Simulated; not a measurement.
# Ta2C (P-3m1): convergence with k mesh

Aim: find how far k mesh must go before the results for Ta2C settle, at PBE. This setting moves, with any that are tied to it; all else stays.

All numbers are computed with an electronic-structure code; they aren't measurements. Logs are shortened: lines on timing, memory, paths and dates and some standing lists are left out, and cuts for length are marked.

## (1) Starting point

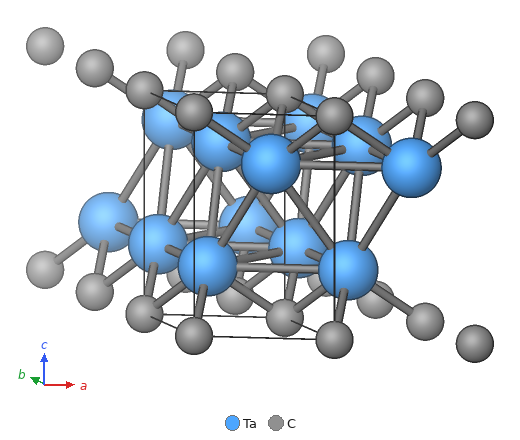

The structure, seen slightly off an axis (tantalum blue, carbon grey).

## (2) With k mesh 3 × 3 × 2

input.yaml

```yaml
crystal:
  lattice:
    - [3.1059, 0.0, 0.0]
    - [-1.55295, 2.6897883016, 0.0]
    - [0.0, 0.0, 4.9464]
  atoms:
    - { symbol: Ta, position: [0.6666666667, 0.3333333333, 0.74799] }
    - { symbol: Ta, position: [0.3333333333, 0.6666666667, 0.25201] }
    - { symbol: C, position: [0.0, 0.0, 0.0] }
hamiltonian:
  xc: pbe
  pseudopotentials: { kind: paw, level: accurate }
kpoints:
  mp_grid: { grid: [3, 3, 2] }
scf:
  occupations: { method: gaussian, width: 0.1 }
output:
  forces: true
  stress: true
  eigenvalues: true
```

Potentials or basis: built-in PAW earlier set.

On the command line:

```bash
$ dft run input.yaml --threads 2 --pin off --max-ram 5632MiB --backend cpu --events-out ev --progress --plain --runs-dir out
```

Output:

```text
Warning: RAYON_NUM_THREADS=2 ignored (pool sized by the plan → 2); use --threads N
Engine: dft, x86_64-unknown-linux-gnu
Pseudopotentials: kind: paw, level: accurate
Pseudopotential: Ta, paw, valence charge 27, recommended cutoff 640 eV (high), Ta.paw
Pseudopotential: C, paw, valence charge 4, recommended cutoff 800 eV (normal), C.paw#accurate
Functional definition: PBE
  parameter kappa = 0.804
  parameter beta = 0.06672455060314922
  exchange = pbe_x(kappa = kappa, mu = beta*pi^2/3)
  correlation = pbe_c(beta = beta)
Crystal: 3 atoms, lattice volume = 41.323 Å³
Basis set: ecut = 800 eV, 2117 PW (Γ), exchange–correlation on 60×60×96 points (8 copies of the dense FFT grid, shifted against one another)
Bands: 35, of which v1, the nominal top of the filled ones, is band 29 counted from 1 (28 counted from 0)
Symmetry: 12 space group operations
Space group: P-3m1 (ITA 164), of the structure as read, at distance tolerance 3.5e-5 Å
k-points: 6 of 18
Non-local potential: Ta, projectors of the file, l = 0: 3, l = 1: 3, l = 2: 2, l = 3: 3
Non-local potential: C, projectors of the file, l = 0: 2, l = 1: 2, l = 2: 2, l = 3: 1, l = 4: 1
PAW form: soft (Blöchl's): semilocal exchange-correlation on the pseudo side does not see the compensation charge
PAW one-centre angular grid: Ta, 590 points (default); XC on 96 Gauss nodes
PAW one-centre angular grid: C, 194 points (default); XC on 64 Gauss nodes
Initial density: superposition of atomic densities (chi_scale 0.1, normalization cell, long waves kept (reshape's long-wave potential 0.03 eV rms))
Initial wavefunctions: pseudopotential atomic-orbital guess
Functional: x = pbe(κ = 0.804, μ = 0.2195149727645171), c = pbe(β = 0.06672455060314922)
SCF iter   1: F=—  HF=-33817.022857 eV  |F-HF|=—  |Δ(HF+E_count)|=         —  Δρ=7.76e-2  dr2=3.20e0  ethr=3.10e-3  ⟨swp⟩=4.5  Hψ=668  notcnv=0
preconditioner: auto → Resta (q_TF=auto, 2.887 Å⁻¹)  ε∞=4.8  [insulator: Δε(μ)=0.589 eV  Ē_g=21.694 eV  σ=0.100 eV  W_gap=1.00  n_scr=22 (ndim 8)  ℏωp=42.4 eV  f_vac=0.000  D(μ)=0.00/eV (n_scr^D=0)  ε∞_Penn≈4.8]
SCF iter   2: F=—  HF=-33816.214167 eV  |F-HF|=—  |Δ(HF+E_count)|=   8.09e-1  Δρ=2.94e-2  dr2=3.50e-1  ethr=3.10e-3  ⟨swp⟩=3.2  Hψ=400  notcnv=0  defer=6
SCF iter   3: F=—  HF=-33816.123129 eV  |F-HF|=—  |Δ(HF+E_count)|=   9.10e-2  Δρ=1.40e-2  dr2=7.21e-2  ethr=6.03e-4  ⟨swp⟩=2.7  Hψ=380  notcnv=0  defer=6
SCF iter   4: F=—  HF=-33816.110567 eV  |F-HF|=—  |Δ(HF+E_count)|=   1.26e-2  Δρ=5.25e-3  dr2=5.84e-3  ethr=1.24e-4  ⟨swp⟩=2.0  Hψ=412  notcnv=0  defer=6
SCF iter   5: F=—  HF=-33816.109934 eV  |F-HF|=—  |Δ(HF+E_count)|=   6.33e-4  Δρ=1.19e-3  dr2=3.17e-4  ethr=1.01e-5  ⟨swp⟩=2.0  Hψ=337  notcnv=0
automatic band count: iteration 5 solves 34 bands in place of 35: the levels show a gap, and the empty bands left out lie too high to hold charge; the band table lists the bands solved (type scf.n_extra_bands for more)
SCF iter   6: F=—  HF=-33816.109871 eV  |F-HF|=—  |Δ(HF+E_count)|=   6.26e-5  Δρ=2.30e-4  dr2=1.14e-5  ethr=5.47e-7  ⟨swp⟩=2.0  Hψ=349  notcnv=0
SCF iter   7: F=—  HF=-33816.109832 eV  |F-HF|=—  |Δ(HF+E_count)|=   3.86e-5  Δρ=3.86e-5  dr2=3.42e-7  ethr=1.96e-8  ⟨swp⟩=2.0  Hψ=376  notcnv=0
SCF iter   8: F=-33816.109832 eV  HF=-33816.109832 eV  |F-HF|=7.26e-9  |Δ(HF+E_count)|=   4.59e-7  Δρ=7.67e-6  dr2=1.34e-8  ethr=1.72e-10  ⟨swp⟩=6.3  Hψ=995  notcnv=0
SCF 1 converged in 8 iterations: F = -33816.109832 eV  dr2 = 1.34e-8
SCF converged after 8 iterations
Free energy (F): -33816.109832 eV
Harris-Foulkes:  -33816.109832 eV  (|F-HF|=7.26e-9)
Internal energy: -33816.109814 eV  (E = F + TS)
E sigma→0 (E₀):  -33816.109823 eV
Entropy (-TS):   -0.000018 eV (-0.006 meV/atom)
Fermi energy:    22.336305 eV
--- Per-component energies (eV) ---
  E_band       = -14.208020
  E_kinetic    = 1122.951822
  E_local      = -18434.344497  (includes V_loc(G=0)·N_el)
  E_nonlocal   = 4961.281180
  E_hartree    = 6139.753027
  E_xc         = -1257.412212
  E_vxc        = -657.535831  (∫ρ·V_xc dr)
  E_paw        = -14817.096508  (= ΣΔE_a, less E_core_relax)
  E_vpaw       = 713.934331  (= ΣTr[D̂ρ^β], less what the cores' own moments, if any, meet on the grid)
  E_core_relax = -0.000201  (the energy of the cores' relaxation)
  E_aug_tail   = 0.000000  (compensation charges beyond the density's cutoff)
  E_ewald      = -11531.242425
  E_smearing   = -0.000018  (= −TS)
  E_closure    = -0.000000  (closes the sum)
  Σ components = -33816.109832   (vs F -33816.109832, Δ=0.00e0)
--- Forces (eV/Å), atoms counted from 1 ---
  atom   1  Ta     0.00000000    -0.00000000     0.31943060
  atom   2  Ta    -0.00000000     0.00000000    -0.31943060
  atom   3  C      0.00000000    -0.00000000     0.00000000
  max |Σ_I F_I| component: 1.05e-30 eV/Å
--- Stress (GPa, compression-positive) ---
        4.064130      -0.000000       0.000000
       -0.000000       4.064130      -0.000000
        0.000000      -0.000000       4.842192
  P = ⅓ Tr σ = 4.3235 GPa (43.235 kbar)
--- Band table (eV; the first three rows and the last of 6) ---
  k-point 0: bands = ["-45.7609", "-45.6938", "-12.6920", "-12.0452", "-12.0452", "-11.9346", "-11.9346", "-11.8186", "2.4435", "2.4498", "2.4724", "2.4724", "2.4836", "2.4859", "2.4859", "2.4986", "2.5001", "2.5001", "2.5009", "2.5107", "2.5218", "2.5218", "9.0683", "15.2357", "18.4544", "18.4544", "19.0557", "22.0935", "22.5921", "22.5921", "23.2416", "23.2416", "24.4713", "24.4713"]
  k-point 1: bands = ["-45.7275", "-45.7273", "-12.3098", "-12.2305", "-11.9946", "-11.9946", "-11.9855", "-11.9855", "2.4433", "2.4459", "2.4684", "2.4684", "2.4745", "2.4745", "2.4975", "2.4997", "2.4998", "2.5002", "2.5179", "2.5179", "2.5202", "2.5202", "9.5461", "14.4367", "18.2189", "18.2189", "20.3141", "20.5235", "21.8214", "21.8214", "25.0242", "25.0242", "25.5659", "25.5659"]
  k-point 2: bands = ["-45.7196", "-45.6808", "-12.5122", "-12.4374", "-12.3555", "-12.1912", "-11.9936", "-11.9372", "2.4582", "2.4700", "2.4707", "2.4718", "2.4735", "2.4851", "2.4857", "2.4914", "2.4927", "2.4982", "2.5044", "2.5078", "2.5203", "2.5257", "10.4413", "15.6357", "17.3409", "18.2610", "18.9456", "20.2153", "21.4185", "23.9104", "24.6303", "25.3268", "26.0493", "26.7728"]
  k-point 5: bands = ["-45.6866", "-45.6866", "-12.5412", "-12.5412", "-12.4382", "-12.3960", "-11.9851", "-11.9851", "2.4596", "2.4596", "2.4768", "2.4832", "2.4832", "2.4873", "2.4896", "2.4896", "2.4950", "2.4993", "2.4993", "2.4998", "2.5171", "2.5171", "11.0039", "16.3484", "16.3484", "17.9118", "20.5849", "20.9644", "20.9644", "23.3564", "24.4597", "24.4597", "27.2060", "27.2060"]
```

Run time: 6.6 s. Hardware: 2 threads of Intel Xeon at 2.50GHz (Skylake/Cascade Lake), shared host; peak memory 0.37 GiB.

What came out:

| Property | Result |
| --- | --- |
| Free energy | -33816.1098 eV |
| Pressure | 4.3 GPa |
| Largest force | 0.319 eV/Å |
| Band gap on the k mesh | none (metal or under the smearing width) |

## (3) With k mesh 4 × 4 × 2

Edit input.yaml of step 2 so:

```diff
@@ -13,3 +13,3 @@
 kpoints:
-  mp_grid: { grid: [3, 3, 2] }
+  mp_grid: { grid: [4, 4, 2] }
 scf:
```

Potentials or basis: built-in PAW earlier set.

On the command line:

```bash
$ dft run input.yaml --threads 2 --pin off --max-ram 5632MiB --backend cpu --events-out ev --progress --plain --runs-dir out
```

Wall time 6.4 s (2 threads of Intel Xeon at 2.50GHz (Skylake/Cascade Lake), shared host); peak memory 0.38 GiB.

What came out:

* Free energy: -33816.0972 eV
* Pressure: 3.4 GPa
* Largest force: 0.385 eV/Å

## (4) With k mesh 5 × 5 × 3

Edit input.yaml of step 3 so:

```diff
@@ -13,3 +13,3 @@
 kpoints:
-  mp_grid: { grid: [4, 4, 2] }
+  mp_grid: { grid: [5, 5, 3] }
 scf:
```

On the command line:

```bash
$ dft run input.yaml --threads 2 --pin off --max-ram 5632MiB --backend cpu --events-out ev --progress --plain --runs-dir out
```

It took 11 s on 2 threads of Intel Xeon at 2.50GHz (Skylake/Cascade Lake), shared host; peak memory 0.4 GiB.

Results:

```yaml
Free_energy: -33816.0190 eV
Pressure: 3.8 GPa
Largest_force: 0.456 eV/Å
Band_gap_on_the_k_mesh: none (metal or under the smearing width)
```

## (5) With k mesh 6 × 6 × 3

Edit input.yaml of step 4 so:

```diff
@@ -13,3 +13,3 @@
 kpoints:
-  mp_grid: { grid: [5, 5, 3] }
+  mp_grid: { grid: [6, 6, 3] }
 scf:
```

On the command line:

```bash
$ dft run input.yaml --threads 2 --pin off --max-ram 5632MiB --backend cpu --events-out ev --progress --plain --runs-dir out
```

Wall time 10 s (2 threads of Intel Xeon at 2.50GHz (Skylake/Cascade Lake), shared host); peak memory 0.41 GiB.

Results:

| Property | Result |
| --- | --- |
| Free energy | -33815.9740 eV |
| Pressure | 4.0 GPa |
| Largest force | 0.433 eV/Å |
| Band gap on the k mesh | none (metal or under the smearing width) |

## (6) With k mesh 7 × 7 × 4

Edit input.yaml of step 5 so:

```diff
@@ -13,3 +13,3 @@
 kpoints:
-  mp_grid: { grid: [6, 6, 3] }
+  mp_grid: { grid: [7, 7, 4] }
 scf:
```

Potentials or basis: built-in PAW earlier set.

On the command line:

```bash
$ dft run input.yaml --threads 2 --pin off --max-ram 5632MiB --backend cpu --events-out ev --progress --plain --runs-dir out
```

It took 15 s on 2 threads of Intel Xeon at 2.50GHz (Skylake/Cascade Lake), shared host; peak memory 0.43 GiB.

Results (log left out):

```yaml
Free_energy: -33815.9553 eV
Pressure: 4.2 GPa
Largest_force: 0.436 eV/Å
Band_gap_on_the_k_mesh: none (metal or under the smearing width)
```

## (7) With k mesh 9 × 9 × 5

Edit input.yaml of step 6 so:

```diff
@@ -13,3 +13,3 @@
 kpoints:
-  mp_grid: { grid: [7, 7, 4] }
+  mp_grid: { grid: [9, 9, 5] }
 scf:
```

On the command line:

```bash
$ dft run input.yaml --threads 2 --pin off --max-ram 5632MiB --backend cpu --events-out ev --progress --plain --runs-dir out
```

It took 19 s on 2 threads of Intel Xeon at 2.50GHz (Skylake/Cascade Lake), shared host; peak memory 0.48 GiB.

The run converged. Its results:

| Property | Result |
| --- | --- |
| Free energy | -33815.9601 eV |
| Pressure | 4.1 GPa |
| Largest force | 0.237 eV/Å |
| Band gap on the k mesh | none (metal or under the smearing width) |

## (8) With k mesh 11 × 11 × 6

Edit input.yaml of step 7 so:

```diff
@@ -13,3 +13,3 @@
 kpoints:
-  mp_grid: { grid: [9, 9, 5] }
+  mp_grid: { grid: [11, 11, 6] }
 scf:
```

On the command line:

```bash
$ dft run input.yaml --threads 2 --pin off --max-ram 5632MiB --backend cpu --events-out ev --progress --plain --runs-dir out
```

Wall time 32 s (2 threads of Intel Xeon at 2.50GHz (Skylake/Cascade Lake), shared host); peak memory 0.55 GiB.

It converged, with:

```yaml
Free_energy: -33815.9630 eV
Pressure: 4.1 GPa
Largest_force: 0.219 eV/Å
Band_gap_on_the_k_mesh: none (metal or under the smearing width)
```

## (9) With k mesh 13 × 13 × 8

Edit input.yaml of step 8 so:

```diff
@@ -13,3 +13,3 @@
 kpoints:
-  mp_grid: { grid: [11, 11, 6] }
+  mp_grid: { grid: [13, 13, 8] }
 scf:
```

Potentials or basis: built-in PAW earlier set.

On the command line:

```bash
$ dft run input.yaml --threads 2 --pin off --max-ram 5632MiB --backend cpu --events-out ev --progress --plain --runs-dir out
```

Wall time 45 s (2 threads of Intel Xeon at 2.50GHz (Skylake/Cascade Lake), shared host); peak memory 0.67 GiB.

The run converged. Its results:

```yaml
Free_energy: -33815.9664 eV
Pressure: 4.1 GPa
Largest_force: 0.213 eV/Å
Band_gap_on_the_k_mesh: none (metal or under the smearing width)
```

## (10) With k mesh 16 × 16 × 9

Edit input.yaml of step 9 so:

```diff
@@ -13,3 +13,3 @@
 kpoints:
-  mp_grid: { grid: [13, 13, 8] }
+  mp_grid: { grid: [16, 16, 9] }
 scf:
```

On the command line:

```bash
$ dft run input.yaml --threads 2 --pin off --max-ram 5632MiB --backend cpu --events-out ev --progress --plain --runs-dir out
```

It took 64 s on 2 threads of Intel Xeon at 2.50GHz (Skylake/Cascade Lake), shared host; peak memory 0.84 GiB.

It converged, with:

```
Free energy            : -33815.9652 eV
Pressure               : 4.1 GPa
Largest force          : 0.248 eV/Å
Band gap on the k mesh : none (metal or under the smearing width)
```

## (11) Summary

```
     k mesh  energy less the tightest run, at zero smearing (meV/atom)  pressure (GPa)  largest force (eV/Å)  SCF cycles  CPU time (s)  peak memory (GiB)
  3 × 3 × 2                                                     -48.76            4.32                 0.319           8           4.3               0.37
  4 × 4 × 2                                                     -44.56            3.40                 0.385           8           4.8               0.38
  5 × 5 × 3                                                     -18.11            3.79                 0.456           9           7.2                0.4
  6 × 6 × 3                                                      -3.17            3.99                 0.433           8             8               0.41
  7 × 7 × 4                                                       3.21            4.24                 0.436           8            12               0.43
  9 × 9 × 5                                                       1.68            4.14                 0.237           8            19               0.48
11 × 11 × 6                                                       0.79            4.06                 0.219           9            34               0.55
13 × 13 × 8                                                      -0.53            4.09                 0.213           9            56               0.67
16 × 16 × 9                                                       0.00            4.08                 0.248           9            88               0.84
```

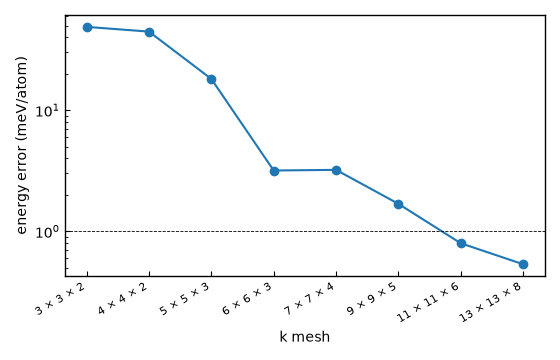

Size of the energy error against the tightest run, which is left out; errors under 0.01 meV/atom are drawn at 0.01, and the dashed line marks 1 meV/atom.

Against the tightest run, the energy stays within 1 meV/atom from 11 × 11 × 6 on; the pressure stays within 0.1 GPa from 9 × 9 × 5 on. Not settled before the last step: the largest force (to 0.005 eV/Å). Meshes of other sizes hit other points, so gaps and Fermi surfaces needn't settle smoothly. The tightest run that finished is the yardstick and may itself not be fully converged.
